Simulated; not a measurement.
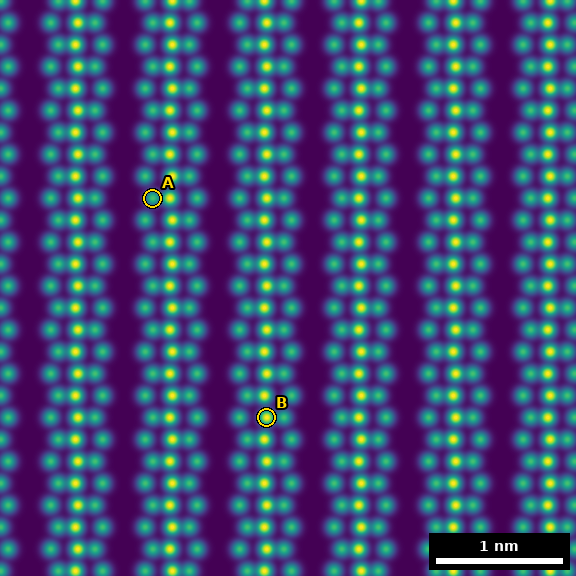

HAADF-like image of Te2W (Pmn2_1, No. 31) along [010]. The image is simulated as a sum over atoms of Z^1.6, blurred by a 0.88 Å probe (no channelling). The display is stretched by a gamma of 0.65; percentages refer to the linear signal. Structure used: the end point of a relaxation with DFT, PAW plane waves, r2scan.

```xyz
12
Lattice="3.5030 0.0000 0.0000 0.0000 6.3174 0.0000 0.0000 0.0000 15.0880" Properties=species:S:1:pos:R:3 pbc="T T T"
W     0.0000    2.8181    0.2057
W     1.7515    3.4994    7.7497
W     1.7515    0.5668    0.0170
W     0.0000    5.7507    7.5610
Te    1.7515    4.3918   13.7329
Te    0.0000    1.9257    6.1889
Te    0.0000    4.1048    9.7258
Te    1.7515    2.2126    2.1818
Te    1.7515    1.0068    9.1205
Te    0.0000    5.3106    1.5765
Te    0.0000    1.1699   13.1290
Te    1.7515    5.1475    5.5850
```

**Name the elements in each circled column.**

A: Te (1 Te per 6.32 Å along the beam; about 55 % of the brightest peak). B: W (1 W per 6.32 Å along the beam; the brightest kind). Brightness is counted from the darkest point of the image.

The run behind this (12 atoms in its input) needed 21 min of wall time on 2 threads of Arm Neoverse V1. The command was `dft run input.yaml --threads 2 --pin off --max-ram 3584MiB --backend cpu --events-out ev --progress --plain --runs-dir out`. The host was shared, and the program was a development build.
